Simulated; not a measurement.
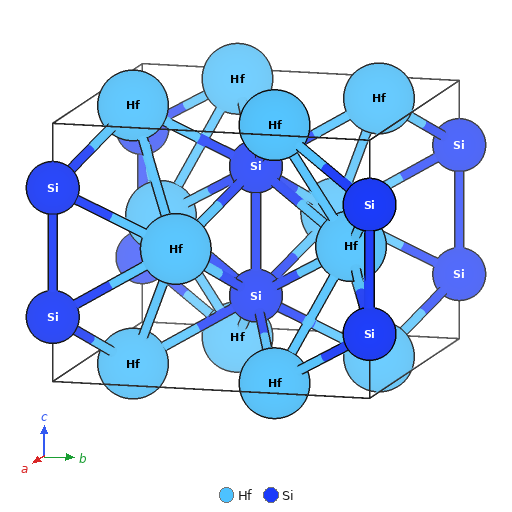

System: Hf₂Si, space group I4/mcm (No. 140). The picture shows the conventional cell.

Input file:
```
crystal:
  lattice:
    - [-3.0821330292, 3.0821330292, 2.460403766]
    - [3.0821330292, -3.0821330292, 2.460403766]
    - [3.0821330292, 3.0821330292, -2.460403766]
  atoms:
    - { symbol: Hf, position: [0.8441218516, 0.6558781484, 0.5] }
    - { symbol: Hf, position: [0.3441218516, 0.8441218516, 0.1882437033] }
    - { symbol: Hf, position: [0.1558781484, 0.3441218516, 0.5] }
    - { symbol: Hf, position: [0.6558781484, 0.1558781484, 0.8117562967] }
    - { symbol: Si, position: [0.75, 0.75, 0.0] }
    - { symbol: Si, position: [0.25, 0.25, 0.0] }
basis:
  ecutwfc: 420
kpoints:
  mp_grid: { grid: [10, 10, 10] }
hamiltonian:
  xc: lda
scf:
  occupations: { method: fermi_dirac, width: 0.15 }
output:
  eigenvalues: true
phonons:
  method: dfpt
  eigenvectors: true
```

Launched with:
```bash
dft run input.yaml --threads 2 --pin off --max-ram 6144MiB --backend cpu --events-out ev --progress --plain --runs-dir out
```

Calculation: harmonic phonon frequencies at the zone centre with atoms at rest in the given cell, without the long-range term of polar modes, the three translations left out, imaginary frequencies are negative; plane waves with PAW datasets, Γ-centred k mesh. Level: LDA, no spin polarisation.

- wave cutoff: 420 eV
- k mesh: 10×10×10
- occupations: Fermi–Dirac
- smearing width: 0.15 eV
- pressure: 25 GPa
- phonon method: linear response

Describe the result: the zone-centre optical phonon frequencies (the three acoustic modes are left out).

No frequency is imaginary, so the structure is stable to these displacements (zone-boundary modes weren't tested here). The highest mode lies at 446.6 cm⁻¹. The optical modes lie at 130.1 (×2), 131.4 (×2), 150.2, 159.4, 166.9, 179.9, 183.2, 315.0, 408.7 (×2), 415.5 (×2), 446.6 cm⁻¹.

| frequency (cm⁻¹) |
| --- |
| 130.1 |
| 130.1 |
| 131.4 |
| 131.4 |
| 150.2 |
| 159.4 |
| 166.9 |
| 179.9 |
| 183.2 |
| 315.0 |
| 408.7 |
| 408.7 |
| 415.5 |
| 415.5 |
| 446.6 |

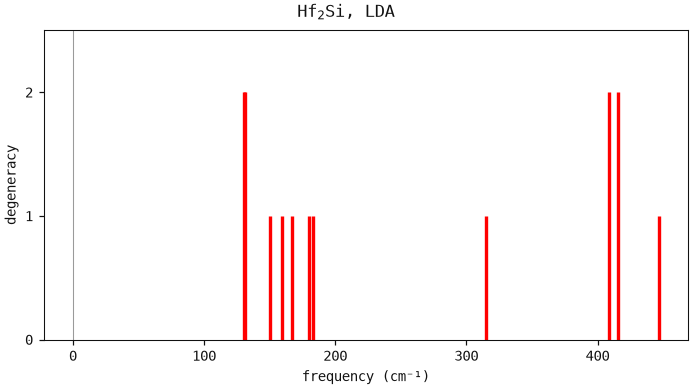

Caveats: metal sensitive to the k mesh.

The LDA phonon run behind this took 25 min of wall time on 2 threads of virtual AMD Turin (Zen 5), with a peak memory of 3.5 GiB. The host was shared, and the program was a development build.
